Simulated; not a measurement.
```xyz
4
Lattice="3.9760 0.0000 0.0000 -1.9880 3.4433 0.0000 0.0000 0.0000 5.1569" Properties=species:S:1:pos:R:3 pbc="T T T"
Ni    0.0000    0.0000    0.0000
Ni    0.0000    0.0000    2.5784
Sb    0.0000    2.2955    1.2892
Sb    1.9880    1.1478    3.8677
```

Space group P6₃/mmc; computed without spin polarisation.

Level of theory: DFT PBE, scalar-relativistic, plane waves, PAW.

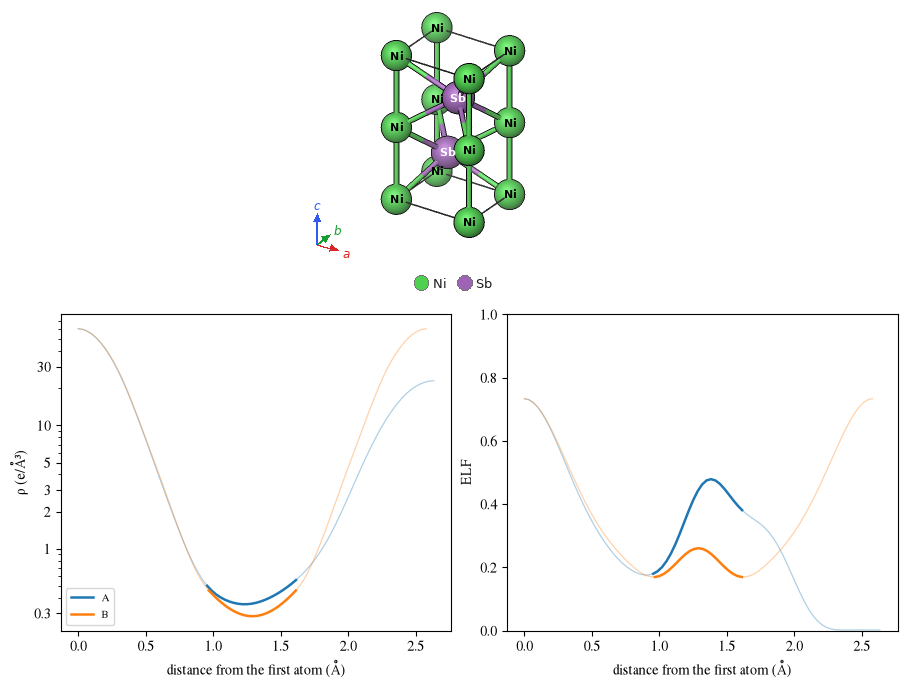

NiSb. Valence electron density and electron localisation function along straight lines between neighbouring atoms. Thin, pale parts lie inside the atomic spheres. The structure is drawn too.

The density is the valence pseudo-density of a PAW calculation; it isn't the true density close to the nuclei.

> Which curve belongs to which contact (Ni–Ni and Ni–Sb)? The first atom named is at distance zero.

Curve A: Ni–Sb (2.63 Å): ρ at the midpoint is about 0.36 e/Å³; the ELF is about 0.45 at the midpoint. Curve B: Ni–Ni (2.58 Å): ρ is about 0.28 e/Å³ halfway; the ELF is about 0.25 at the midpoint (no localised pair shows between them).

Cost: a run of the PBE cell relaxation behind this (4 atoms in its input) took 64 s of wall time on one thread of Arm Neoverse V1, with a peak memory of 0.49 GiB. The host was shared with other jobs. The program was a development build.
